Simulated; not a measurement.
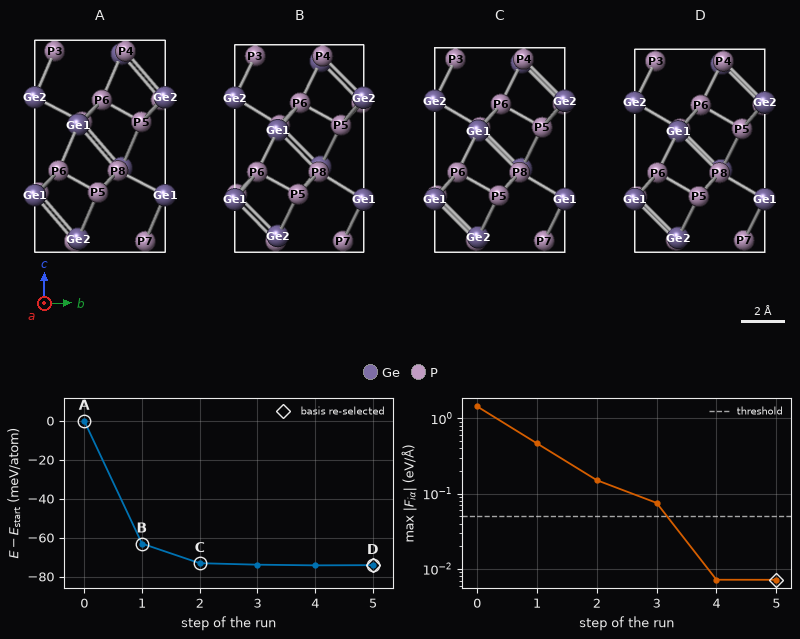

Frames of a relaxation of solid GeP3 (set up in R-3m) (coarse preliminary run), marked on the history of the run. Style: ball-and-stick. Shown: the conventional cell (3 times the calculation's cell), along the a axis. Lengths and directions refer to the drawn axes.

Method: DFT PBE+D3(BJ), scalar-relativistic, plane waves, PAW.

Input
```yaml
crystal:
  lattice:
    - [3.525, 2.0351596989, 3.3106666667]
    - [-3.525, 2.0351596989, 3.3106666667]
    - [0.0, -4.0703193978, 3.3106666667]
  atoms:
    - { symbol: Ge, position: [0.269, 0.269, 0.269] }
    - { symbol: Ge, position: [0.731, 0.731, 0.731] }
    - { symbol: P, position: [0.797, 0.252, 0.797] }
    - { symbol: P, position: [0.797, 0.797, 0.252] }
    - { symbol: P, position: [0.252, 0.797, 0.797] }
    - { symbol: P, position: [0.203, 0.748, 0.203] }
    - { symbol: P, position: [0.748, 0.203, 0.203] }
    - { symbol: P, position: [0.203, 0.203, 0.748] }
basis:
  ecutwfc: 420
kpoints:
  mp_grid: { grid: [6, 6, 6] }
hamiltonian:
  xc: pbe
  dispersion: d3bj
scf:
  occupations: { method: gaussian, width: 0.1 }
output:
  forces: true
  stress: true
  eigenvalues: true
relax:
  adjacent_minimum: "off"
  f_tol: 0.05
  max_steps: 70
  cell: { stress_tol: 0.5 }
```

Command:
```bash
dft run input.yaml --threads 2 --pin off --max-ram 5120MiB --backend cpu --events-out ev --progress --plain --runs-dir out
```

> Describe the path.

The largest moves relative to the cell, 0.11 Å, are those of P3, P4, P5, P6, P7 and P8. P3 goes along [−1 1 −1]. By element the largest moves are P 0.11 Å, Ge 0.07 Å. The drawn cell changes as follows: a = b 7.050 → 7.032 Å (−0.3 %), c 9.932 → 9.510 Å (−4.3 %); the volume changes by −4.8 %. Among the contacts that change: P3–P7 2.114 → 2.232 Å, Ge1–P6 2.847 → 2.737 Å, Ge1–P6 (another image) 2.498 → 2.457 Å. Bond angles that change, for instance: P6–Ge1–P7 100.5° → 96.9°, Ge1–P7–P3 99.6° → 97.2°. The space group stays R-3m (No. 166). Over 4 accepted moves (5 points after the start) the energy falls by 74.1 meV per atom. The largest force component goes from 1.4 to 0.0072 eV/Å. Pressure: 4.10 GPa at the start and 0.02 GPa at the end. The SCF was repeated once at an unchanged geometry on a basis and grid sized afresh for the cell, which shifted the energy by 0.1 meV per atom at most. From step 0 to 1: Ge atoms move most (0.14 Å), volume −4.5 %, energy −63.0 meV per atom. From step 1 to 2: Ge atoms move most (0.05 Å), volume +0.8 %, energy −10.1 meV per atom. From step 2 to 5: Ge and P atoms move most (0.02 Å), volume −1.1 %, energy −1.0 meV per atom.

```
step  E − E(0), meV/atom  largest force component, eV/Å  pressure, GPa  volume, Å³/atom                      note
   0                0.00                         1.4422           4.10           17.813                          
   1              -63.02                         0.4655           2.56           17.015                          
   2              -73.08                         0.1510           0.00           17.156                          
   3              -73.85                         0.0754           0.03           16.959                          
   4              -74.19                         0.0072           0.03           16.966                          
   5              -74.09                         0.0072           0.02           16.966  same geometry, new basis
```

Timing: the PBE+D3(BJ) cell relaxation behind this (8 atoms in its input) took 42 s of wall time on 2 threads of Arm Neoverse V1, with a peak memory of 0.51 GiB. The host was shared with other jobs. The program was a development build.
